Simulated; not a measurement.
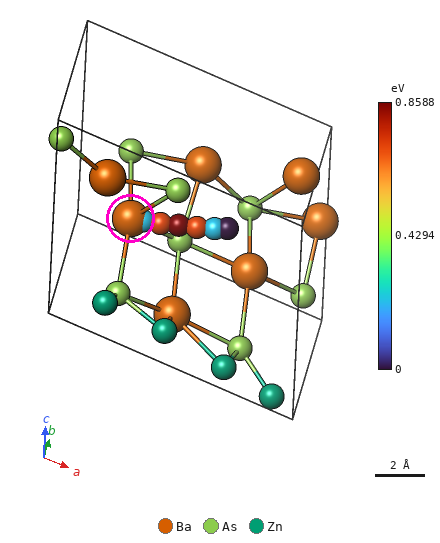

A nudged-elastic-band calculation for a defect cell of composition Ba7Zn4As8 with a Ba vacancy (19 atoms in the cell). Images are numbered from 0 (start) to 6 (end). The start is drawn whole; smaller spheres mark the moving atoms (Ba) in the later images, joined by lines and coloured by the energy of the image relative to the start. Style: ball-and-stick. Shown: the simulation cell (origin moved), from a free direction. The moving atom is ringed, with any periodic copies. Bonds to atoms that aren't drawn are left out.

Level of theory: DFT, PAW plane waves, PBE.

Input file:
```yaml
crystal:
  lattice:
    - [0.0, 0.0, 13.075064]
    - [6.695948, -3.437177, 3.268766]
    - [6.695948, 3.437177, -3.268766]
  atoms:
    - { symbol: Ba, position: [0.15016557, 0.05559314, 0.66430626] }
    - { symbol: Ba, position: [0.34907274, 0.94435489, 0.33745747] }
    - { symbol: Ba, position: [0.40221348, 0.33719126, 0.94166473] }
    - { symbol: As, position: [0.14812769, 0.81477754, 0.40711706] }
    - { symbol: As, position: [0.35103337, 0.19133066, 0.60056319] }
    - { symbol: As, position: [0.1047328, 0.40309565, 0.81293863] }
    - { symbol: As, position: [0.39690002, 0.59501094, 0.19112794] }
    - { symbol: Zn, position: [0.12399712, 0.50277148, 0.49794818] }
    - { symbol: Zn, position: [0.37343889, 0.49740968, 0.49982475] }
    - { symbol: Ba, position: [0.65579488, 0.04978377, 0.67040508] }
    - { symbol: Ba, position: [0.84955601, 0.94422297, 0.33614585] }
    - { symbol: Ba, position: [0.59816808, 0.66247547, 0.05089616] }
    - { symbol: Ba, position: [0.90096947, 0.33512953, 0.94554364] }
    - { symbol: As, position: [0.64665696, 0.81272036, 0.40282223] }
    - { symbol: As, position: [0.85282276, 0.19143825, 0.59541947] }
    - { symbol: As, position: [0.59876358, 0.4108229, 0.80726347] }
    - { symbol: As, position: [0.89906933, 0.5942624, 0.19388945] }
    - { symbol: Zn, position: [0.62505765, 0.49837523, 0.50036516] }
    - { symbol: Zn, position: [0.87283676, 0.50083985, 0.49584917] }
kpoints:
  mp_grid: { grid: [2, 2, 2] }
magnetization:
  spin_polarized: false
scf:
  occupations: { method: cold, width: 0.15 }
hamiltonian:
  pseudopotentials: { kind: paw }
  xc: pbe
basis:
  ecutwfc: 420
neb:
  images: 5
  relax_end_points: true
  climbing: true
  f_tol: 0.05
  max_iterations: 40
  order_check: false
  final_atoms:
    - { symbol: Ba, position: [0.15016557, 0.05559314, 0.66430626] }
    - { symbol: Ba, position: [0.34907274, 0.94435489, 0.33745747] }
    - { symbol: Ba, position: [0.40221348, 0.33719126, 0.94166473] }
    - { symbol: As, position: [0.14812769, 0.81477754, 0.40711706] }
    - { symbol: As, position: [0.35103337, 0.19133066, 0.60056319] }
    - { symbol: As, position: [0.1047328, 0.40309565, 0.81293863] }
    - { symbol: As, position: [0.39690002, 0.59501094, 0.19112794] }
    - { symbol: Zn, position: [0.12399712, 0.50277148, 0.49794818] }
    - { symbol: Zn, position: [0.37343889, 0.49740968, 0.49982475] }
    - { symbol: Ba, position: [1.09832911, -0.32918735, 1.0537521] }
    - { symbol: Ba, position: [0.84955601, 0.94422297, 0.33614585] }
    - { symbol: Ba, position: [0.59816808, 0.66247547, 0.05089616] }
    - { symbol: Ba, position: [0.90096947, 0.33512953, 0.94554364] }
    - { symbol: As, position: [0.64665696, 0.81272036, 0.40282223] }
    - { symbol: As, position: [0.85282276, 0.19143825, 0.59541947] }
    - { symbol: As, position: [0.59876358, 0.4108229, 0.80726347] }
    - { symbol: As, position: [0.89906933, 0.5942624, 0.19388945] }
    - { symbol: Zn, position: [0.62505765, 0.49837523, 0.50036516] }
    - { symbol: Zn, position: [0.87283676, 0.50083985, 0.49584917] }
```

Launched with:
```bash
dft run input.yaml --threads 4 --pin off --max-ram 8192MiB --backend cpu --events-out ev --progress --plain --runs-dir out
```

Describe the path and its energy.

It is a vacancy jump: a nearby atom moves into the empty site and leaves its own site empty. A Ba atom travels furthest, 4.06 Å from end to end, roughly along [1 −1 1], on a path that bends up to 0.09 Å away from the straight line. At the highest image its nearest neighbour (As) is 3.00 Å away, against 3.22 Å at the start, and the surrounding atoms stand up to 0.34 Å off the mean of their end positions. The barrier is about 0.86 eV in both directions, with image 3 at the top; the ends have the same energy. The band converged in 6 iterations. The largest component of the band force went from 1.9 to 0.025 eV/Å. The climbing image converged on the top of the path. Its curvatures weren't checked.

Limits of the set-up: the k-point mesh may be coarse for a cell with partly filled bands; the periodic images lie only 8.2 Å apart, so the values are limited by the cell's size.

The run behind this (19 atoms in its input) needed 15 min of wall time on 4 threads of Arm Neoverse V1. The host was shared, and the program was a development build.
